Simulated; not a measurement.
Al$_{3}$Cu: single-point calculation

System: Al$_{3}$Cu (Pm-3m, 4 atoms in the cell).
Method: DFT r2SCAN, scalar-relativistic, plane waves, PAW, no spin polarisation.

The structure derives from a Materials Project entry. Figures and captions count atoms from 1; the log counts them from 0 in places.

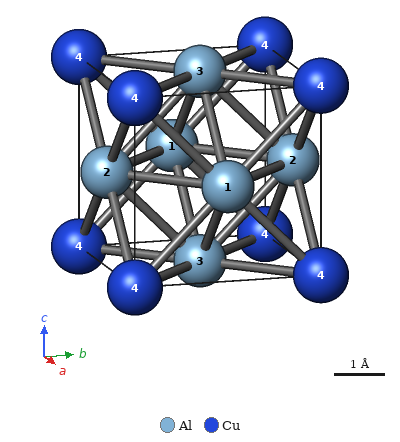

*The input geometry (ball-and-stick view of the cell of the calculation, seen slightly off an axis; atoms are numbered from 1 in the order of the input). An atom can appear more than once, as a periodic image.*

Near neighbours in the periodic cell (some may lie outside the picture): Al has 8 Al at 2.75 Å and 4 Cu at 2.75 Å; Cu has 12 Al at 2.75 Å.

Input
```yaml
crystal:
  lattice:
    - [3.8891206689, 0.0, 0.0]
    - [0.0, 3.8891206689, 0.0]
    - [0.0, 0.0, 3.8891206689]
  atoms:
    - { symbol: Al, position: [0.0, 0.5, 0.5] }
    - { symbol: Al, position: [0.5, 0.0, 0.5] }
    - { symbol: Al, position: [0.5, 0.5, 0.0] }
    - { symbol: Cu, position: [0.0, 0.0, 0.0] }
basis:
  ecutwfc: 500
kpoints:
  mp_grid: { grid: [14, 14, 14] }
hamiltonian:
  xc: r2scan
scf:
  occupations: { method: gaussian, width: 0.15 }
output:
  forces: true
  stress: true
  eigenvalues: true
  write_density: true
  write_potential: true
  elf: true
  volumetric_format: npy
```

Machine: 1 thread of Intel Xeon @ 2.50GHz (Skylake/Cascade Lake), 189 GiB of memory available, shared host.

Launch command:
```bash
dft run input.yaml --threads 1 --pin off --max-ram 2560MiB --backend cpu --events-out ev --progress --plain --runs-dir out
```

Log
```
Engine: dft, x86_64-unknown-linux-gnu
Pseudopotentials: kind: paw
Pseudopotential: Al, paw, valence charge 3, recommended cutoff 500 eV (meta_gga), Al.paw
Pseudopotential: Cu, paw, valence charge 19, recommended cutoff 500 eV (meta_gga), Cu.paw
Functional definition: r2SCAN
  parameter k0 = 0.174
  parameter k1 = 0.065
  parameter a1 = 4.9479
  exchange = r2scan_x(k0 = k0, k1 = k1, a1 = a1)
  correlation = r2scan_c
Crystal: 4 atoms, lattice volume = 58.824 Å³
Basis set: ecut = 500 eV, 1503 PW (Γ), exchange–correlation on 120×120×120 points (64 copies of the dense FFT grid, shifted against one another)
Bands: 18, of which v1, the nominal top of the filled ones, is band 14 counted from 1 (13 counted from 0)
Symmetry: 48 space group operations
Space group: Pm-3m (ITA 221), of the structure as read, at distance tolerance 3.9e-5 Å
k-points: 120 of 2744
Non-local potential: Al, projectors of the file, l = 0: 2, l = 1: 2, l = 2: 1
Non-local potential: Cu, projectors of the file, l = 0: 3, l = 1: 2, l = 2: 3, l = 3: 1
PAW form: soft (Blöchl's): semilocal exchange-correlation on the pseudo side does not see the compensation charge
PAW frozen core: Al, regenerated for the run's functional (the file was generated under x = pbe(κ = 0.804, μ = 0.2195149727645171), c = pbe(β = 0.06672455060314922))
PAW frozen core: Cu, regenerated for the run's functional (the file was generated under x = pbe(κ = 0.804, μ = 0.2195149727645171), c = pbe(β = 0.06672455060314922))
PAW one-centre angular grid: Al, 302 points (default); XC on 160 Gauss nodes
PAW one-centre angular grid: Cu, 590 points (default); XC on 160 Gauss nodes
Initial density: superposition of atomic densities (neutral atoms: chi_scale 0, normalization atom), corrected by the library's trained network
Initial wavefunctions: pseudopotential atomic-orbital guess
Functional: x = r2scan, c = r2scan; τ floored in thin density (d = 2e-4 eV/Å³)
SCF iter   1: F=—  HF=-8252.612892 eV  |F-HF|=—  |Δ(HF+E_count)|=         —  Δρ=2.64e-2  dr2=3.03e-1  dr2_τ=1.62e-2  ethr=1.77e-3  ⟨swp⟩=5.8  Hψ=11412  notcnv=0
preconditioner: auto → Kerker (q_TF=auto, 2.411 Å⁻¹)  [metal: Δε(μ)=0.016 eV  Ē_g=7.497 eV  σ=0.150 eV  W_gap=0.06  n_scr=18 (ndim 8)  ℏωp=21.7 eV  f_vac=0.000  D(μ)=1.31/eV (n_scr^D=6)]
SCF iter   2: F=—  HF=-8252.643925 eV  |F-HF|=—  |Δ(HF+E_count)|=   3.10e-2  Δρ=2.38e-2  dr2=1.79e-1  dr2_τ=1.61e-3  ethr=1.08e-3  ⟨swp⟩=2.1  Hψ=4622  notcnv=0  defer=20
SCF iter   3: F=—  HF=-8252.597272 eV  |F-HF|=—  |Δ(HF+E_count)|=   4.67e-2  Δρ=4.47e-3  dr2=1.66e-2  dr2_τ=2.73e-5  ethr=6.38e-4  ⟨swp⟩=2.0  Hψ=3511  notcnv=0  defer=20
SCF iter   4: F=—  HF=-8252.593135 eV  |F-HF|=—  |Δ(HF+E_count)|=   4.14e-3  Δρ=2.42e-3  dr2=1.89e-3  dr2_τ=2.10e-5  ethr=5.92e-5  ⟨swp⟩=1.5  Hψ=3449  notcnv=0  defer=19
SCF iter   5: F=—  HF=-8252.593382 eV  |F-HF|=—  |Δ(HF+E_count)|=   2.46e-4  Δρ=6.44e-4  dr2=3.98e-4  dr2_τ=8.78e-7  ethr=6.73e-6  ⟨swp⟩=2.1  Hψ=2896  notcnv=0  defer=19
SCF iter   6: F=—  HF=-8252.593316 eV  |F-HF|=—  |Δ(HF+E_count)|=   6.52e-5  Δρ=4.23e-4  dr2=1.29e-4  dr2_τ=3.30e-7  ethr=1.42e-6  ⟨swp⟩=1.0  Hψ=2141  notcnv=0  defer=19
SCF iter   7: F=—  HF=-8252.593294 eV  |F-HF|=—  |Δ(HF+E_count)|=   2.29e-5  Δρ=1.12e-4  dr2=8.05e-6  dr2_τ=2.60e-8  ethr=4.62e-7  ⟨swp⟩=1.2  Hψ=2315  notcnv=0  defer=19
SCF iter   8: F=—  HF=-8252.593285 eV  |F-HF|=—  |Δ(HF+E_count)|=   8.22e-6  Δρ=9.24e-6  dr2=8.16e-8  dr2_τ=5.49e-10  ethr=3.57e-10  ⟨swp⟩=6.8  Hψ=13631  notcnv=0
SCF iter   9: F=-8252.593285 eV  HF=-8252.593285 eV  |F-HF|=5.56e-9  |Δ(HF+E_count)|=   5.08e-9  Δρ=3.46e-6  dr2=8.32e-9  dr2_τ=3.87e-11  ethr=2.91e-10  ⟨swp⟩=5.2  Hψ=12117  notcnv=0
SCF 1 converged in 9 iterations: F = -8252.593285 eV  dr2 = 8.32e-9
  greatest PAW one-centre occupation: 1.000 electrons in one spin orbital (limit 2), on the Cu atom at site 3 (counted from 0), in its partial waves of l = 0
```

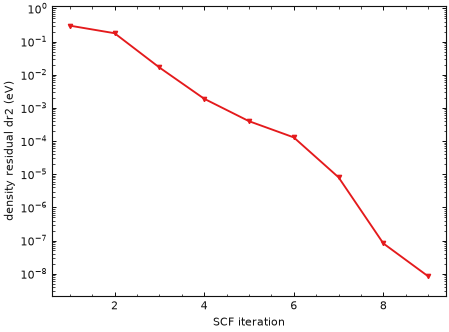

*Convergence of the self-consistent field: density residual dr2 against the SCF iteration.*

The residual falls at every step.

```
SCF converged after 9 iterations
Free energy (F): -8252.593285 eV
Harris-Foulkes:  -8252.593285 eV  (|F-HF|=5.56e-9)
Internal energy: -8252.578160 eV  (E = F + TS)
E sigma→0 (E₀):  -8252.585723 eV
Entropy (-TS):   -0.015125 eV (-3.781 meV/atom)
Fermi energy:    10.301138 eV
--- Per-component energies (eV) ---
  E_band       = -472.735731
  E_kinetic    = 370.489784
  E_local      = -6017.601185  (includes V_loc(G=0)·N_el)
  E_nonlocal   = 422.108219
  E_hartree    = 2728.701193
  E_xc         = -194.891751
  E_vxc        = -219.901679  (∫ρ·V_xc dr)
  E_paw        = -3095.841125  (= ΣΔE_a)
  E_vpaw       = -498.228414  (= ΣTr[D̂ρ^β])
  E_aug_tail   = 0.000143  (compensation charges beyond the density's cutoff)
  E_vtau       = 13.003485  (kinetic-family band-sum trace: ∫τ·v_τ [+ j·A + Jᵃ·Aᵃ] dr)
  E_ewald      = -2465.062006
  E_core_change = -0.481432  (= ΣΔE_core)
  E_smearing   = -0.015125  (= −TS)
  E_closure    = 0.000000  (closes the sum)
  Σ components = -8252.593285   (vs F -8252.593285, Δ=0.00e0)
--- Forces (eV/Å), atoms counted from 1 ---
  atom   1  Al     0.00000000     0.00000000    -0.00000000
  atom   2  Al    -0.00000000    -0.00000000     0.00000000
  atom   3  Al    -0.00000000    -0.00000000    -0.00000000
  atom   4  Cu    -0.00000000     0.00000000     0.00000000
  max |Σ_I F_I| component: 5.26e-31 eV/Å
--- Stress (GPa, compression-positive) ---
       -0.031778       0.000000       0.000000
        0.000000      -0.031778       0.000000
        0.000000       0.000000      -0.031778
  P = ⅓ Tr σ = -0.0318 GPa (-0.318 kbar)
--- Band table (eV; the first three rows and the last of 120) ---
  k-point 0: bands = ["-106.9936", "-62.8059", "-62.8059", "-62.8059", "-1.6753", "5.7736", "5.7736", "6.5519", "6.5519", "6.5519", "7.6606", "7.6606", "7.6606", "9.6332", "10.9592", "10.9592", "17.2781", "17.2781"]
  k-point 1: bands = ["-106.9936", "-62.8059", "-62.8059", "-62.8059", "-1.6222", "5.6651", "5.7849", "6.5123", "6.5123", "6.5538", "7.2670", "7.7487", "7.7487", "9.8923", "10.9909", "11.3304", "16.3694", "16.3694"]
  k-point 2: bands = ["-106.9936", "-62.8059", "-62.8059", "-62.8059", "-1.4632", "5.2038", "5.8166", "6.4210", "6.4210", "6.5590", "6.7916", "7.9857", "7.9857", "10.1508", "11.0874", "12.3885", "15.2168", "15.2168"]
  k-point 119: bands = ["-106.9936", "-62.8060", "-62.8060", "-62.8060", "4.7392", "4.7392", "4.7392", "4.8520", "5.9257", "5.9257", "5.9257", "6.7804", "6.7804", "7.7241", "8.4001", "8.4001", "8.4001", "23.1929"]
```

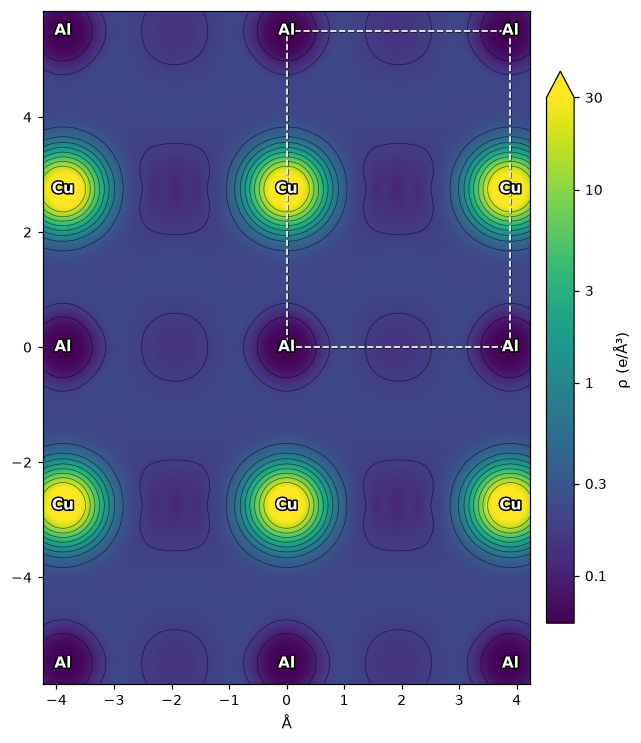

*Valence pseudo-density on the (101) plane of the conventional cell.*

Atoms in the plane: Al and Cu. Al–Cu (2.75 Å): ρ is about 0.22 e/Å³ halfway. Away from the nuclei the density in this plane falls to 0.11 e/Å³ at its lowest. The plotted fields are those of the smooth pseudo-waves, so they aren't physical inside the PAW spheres.

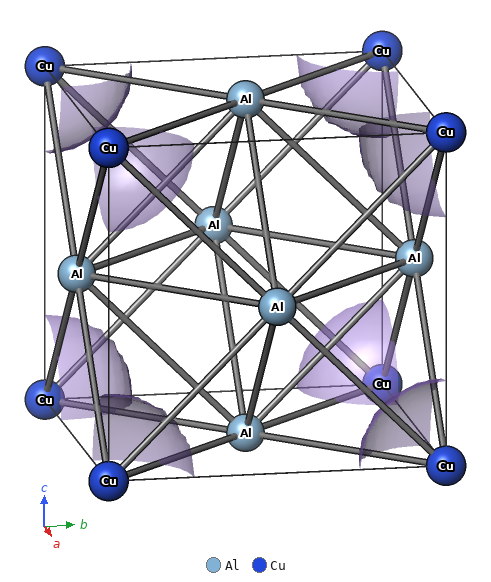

*Isosurface of the valence electron density at 0.4 e/Å³ (purple), seen slightly off an axis. Sticks mark near contacts. The outline is the cell set on symmetry axes.*

At this value the density breaks into separate islands; it holds about 60 % of the electrons treated as valence (semicore included). It is pinched off along the Al–Al (2.75 Å) and Al–Cu (2.75 Å) contacts. On the grid the lowest density along these lines, outside the cores, is 0.22 e/Å³ (Al–Al, 2.75 Å) and 0.21 e/Å³ (Al–Cu, 2.75 Å).

Summary

| quantity | value |
| --- | --- |
| outcome | converged |
| space group (tolerance 0.01 Å) | Pm-3m (221) |
| electrons treated | 28 |
| free energy | −8252.5933 eV |
| Fermi energy | 10.301 eV |
| gap on the k-point mesh | none (metallic) |
| pressure | −0.03 GPa |
| largest force (length of the vector) | under 0.001 eV/Å |
| wall time | 37 s |
| peak memory | 0.55 GiB |
